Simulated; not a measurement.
Consider YNiC2.

The calculation's input:

```
crystal:
  lattice:
    - [3.61051776, 0.0, 0.0]
    - [0.0, 2.24279581, 2.99123466]
    - [0.0, -2.24279581, 2.99123466]
  atoms:
    - { symbol: "Y", position: [0.0, 0.00313647, 0.00313647] }
    - { symbol: Ni, position: [0.5, 0.61343209, 0.61343209] }
    - { symbol: C, position: [0.5, 0.45584038, 0.15059106] }
    - { symbol: C, position: [0.5, 0.15059106, 0.45584038] }
scf:
  occupations: { method: methfessel_paxton, width: 0.1 }
output:
  forces: true
  stress: true
  eigenvalues: true
  write_density: true
  write_potential: true
  elf: true
  volumetric_format: npy
hamiltonian:
  xc: lda
relax:
  f_tol: 0.002
  adjacent_minimum: "off"
  cell: { stress_tol: 0.05 }
kpoints:
  mp_grid: { grid: [12, 12, 12] }
```

Launched as:

```sh
dft run input.yaml --threads 8 --pin off --max-ram 24576MiB --backend cpu --events-out ev --progress --plain --runs-dir out
```

Below, planes, directions and counts refer to the conventional cell (a = 3.53 Å, b = 4.45 Å, c = 5.87 Å, α = 90.00°, β = 90.00°, γ = 90.00°).

The fields are those of the run's last geometry, not of the input's.

Space group Amm2; a structure from a database of computed crystals, not necessarily the ambient phase; computed without spin polarisation.

All numbers below come from an electronic-structure code, DFT LDA, scalar-relativistic, plane waves, PAW.

### What can the converged valence pseudo-density and electron localisation function tell about the bonding?

Y–C (2.58 Å): ρ at the midpoint is about 0.26 e/Å³; the ELF peaks at about 0.70 in the valence shell of C, 0.7 Å from its nucleus, and is about 0.10 at the midpoint (no shared electron pair shows on this line).

### Does the calculation give a band gap?

It has no gap at the Fermi level at this level of theory.

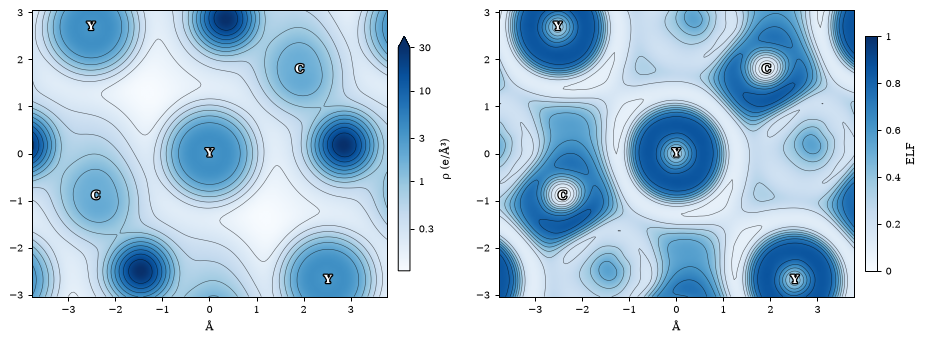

Computed valence pseudo-density and electron localisation function on the (111) plane of the conventional cell, in this order. Atoms just off the plane (Ni, 0.3 Å away and C, 0.9 Å away) can leave unmarked features too.

Core electrons are frozen (PAW), and the valence fields are smoothed inside the atomic spheres.

Run time: the LDA cell relaxation behind this (4 atoms in its input) took 23 s of wall time on 8 threads of Intel Xeon 6975P-C (Granite Rapids), with a peak memory of 0.75 GiB. The host was shared with other jobs. The program was a development build.
